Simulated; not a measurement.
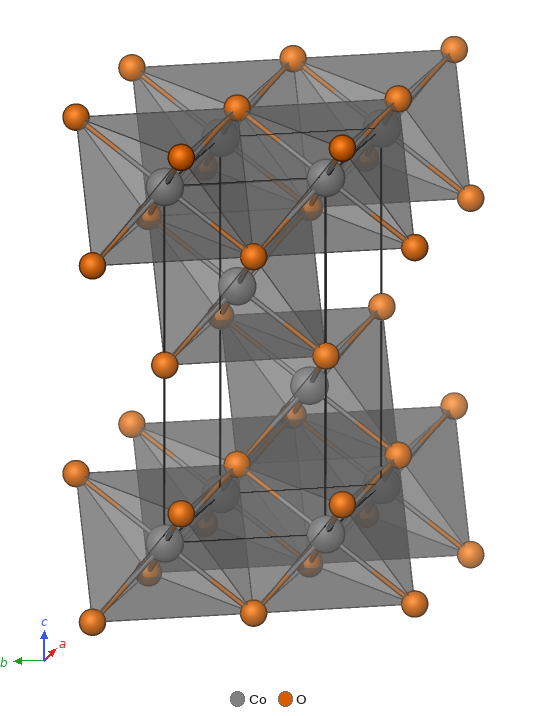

An orthographic polyhedral view of the structure, from a general direction. The wireframe shows the conventional unit cell. Some atoms of the next cells are drawn as well.

CoO, space group R-3m (No. 166), a = 3.00 Å, b = 3.00 Å, c = 6.90 Å, α = 90.00°, β = 90.00°, γ = 120.00°.

All computed values are from the program, DFT PBE, scalar-relativistic, plane waves, PAW. Settings: a 420 eV plane-wave basis, k-points about 0.11 Å⁻¹ apart, Gaussian smearing of 0.15 eV, collinear spins. The state is ferromagnetic, in a cell of 2 atoms.

### What is the electronic character?

No gap: in this calculation bands cross the Fermi level.

### Which way would the volume go on relaxing?

The computed pressure is 11.6 GPa (compressed: it would expand). The stress isn't hydrostatic: its largest component is 12.5 GPa in size.

The starting point was a structure listed in the Materials Project. The cell was then strained or its atoms displaced on purpose. The program was used for an electronic-structure calculation on it.

At this level of theory the cell isn't at rest (compressed, at 12 GPa), so its distances can differ from those at equilibrium, the more so the softer the solid, and its magnetic state may change on relaxation.

Time and hardware: the PBE single point behind this (2 atoms in its input) needed 42 s on 2 threads of Arm Neoverse V2, with a peak memory of 0.91 GiB. Command: `dft run input.yaml --threads 2 --pin off --max-ram 5120MiB --backend cpu --events-out ev --progress --plain --runs-dir out`. The host was shared with other jobs. The program was a development build.
